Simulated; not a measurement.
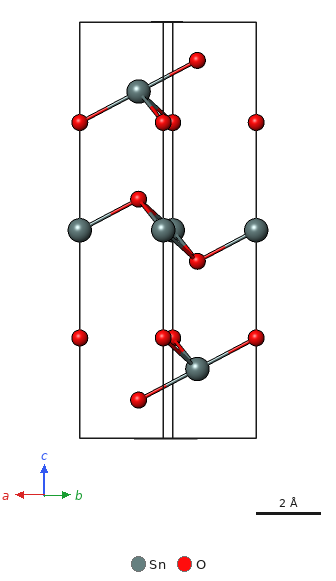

Normal modes of crystalline SnO₂, space group R-3m (No. 166), at the zone centre. The picture is a ball-and-stick view of the conventional cell (3 times the calculation's cell), seen from a free direction. Lengths and directions refer to the drawn axes.

The calculation used an electronic-structure code, DFT r2SCAN, scalar-relativistic, plane waves, PAW. Set-up: plane-wave cutoff 500 eV; k-point mesh 12 × 12 × 12; occupations gaussian; smearing width 0.05 eV; no spin polarisation.

Frequencies are those without the non-analytic (LO–TO) term.

**List the optical modes.**

The calculation's cell holds 3 atoms, so there are 6 optical modes, in 4 levels. The optical modes span E_u + A₂u + E_g + A₁g. No level is unstable.

| level | symmetry | frequency (cm⁻¹) | activity |
| --- | --- | --- | --- |
| 1 | E_u | 416 | infrared-active |
| 2 | A₂u | 448 | infrared-active |
| 3 | E_g | 472 | Raman-active |
| 4 | A₁g | 524 | Raman-active |

The displacement patterns (one member of each degenerate set):

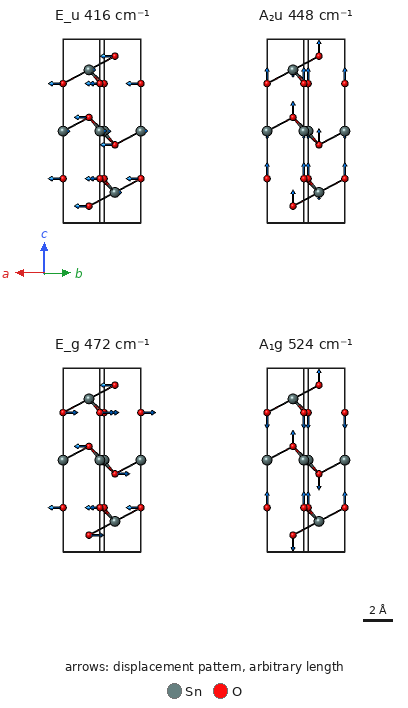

Timing: the r2SCAN phonon run behind this took 53 s of wall time on 2 threads of Intel Xeon 6975P-C (Granite Rapids), with a peak memory of 1.5 GiB. Command: `dft run input.yaml --threads 2 --pin off --max-ram 5120MiB --backend cpu --events-out ev --progress --plain --runs-dir out`. The host was shared, so the time is rough. The program was a development build.
